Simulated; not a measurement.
System: Mo2N, space group I4_1/amd, 6 atoms in the primitive cell.

```cif
data_structure
_symmetry_space_group_name_H-M 'I4_1/amd:1'
_symmetry_Int_Tables_number 141
_cell_length_a 4.2000
_cell_length_b 4.2000
_cell_length_c 8.0000
_cell_angle_alpha 90.000
_cell_angle_beta 90.000
_cell_angle_gamma 90.000
_cell_volume 141.12
loop_
_atom_site_label
_atom_site_type_symbol
_atom_site_symmetry_multiplicity
_atom_site_Wyckoff_symbol
_atom_site_fract_x
_atom_site_fract_y
_atom_site_fract_z
_atom_site_occupancy
Mo1 Mo 8 e 0.50000 0.50000 0.24200 1
N1 N 4 a 0.00000 0.50000 0.25000 1
```

Computed with an electronic-structure code: r2SCAN, built-in PAW, no spin polarisation, no spin-orbit coupling, 9×9×9 k mesh in the self-consistent step, 500 eV cutoff, Fermi-Dirac smearing of 0.05 eV.

Predict the main features of the density of states.

It is a metal. The density of states at the Fermi level is about 3.7 per eV and cell (mean within 0.25 eV), or 0.62 per atom. By projected weight, the states within 0.3 eV of the Fermi level are Mo d almost alone. Over the range shown, the centre of the Mo d weight lies 0.9 eV below the Fermi level, and about 49 % of the shell is filled.

The density of states comes from the program's own step for it, whose mesh and broadening can differ from those of the self-consistent step. The PAW data sets were made with another functional. The cell is at 8 GPa in this functional.

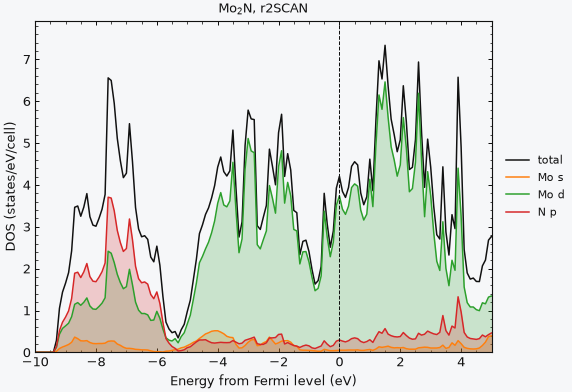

Density of states. Energies are counted from the Fermi level. The partial curves are projected on Löwdin-orthogonalised atomic shells.

Time and hardware: the run behind this (6 atoms in its input) needed 49 s on 2 threads of Arm Neoverse V1, with a peak memory of 0.85 GiB. Command: `dft run input.yaml --threads 2 --pin off --max-ram 5632MiB --backend cpu --events-out ev --progress --plain --runs-dir out`. The host was shared with other jobs. The program was a development build.
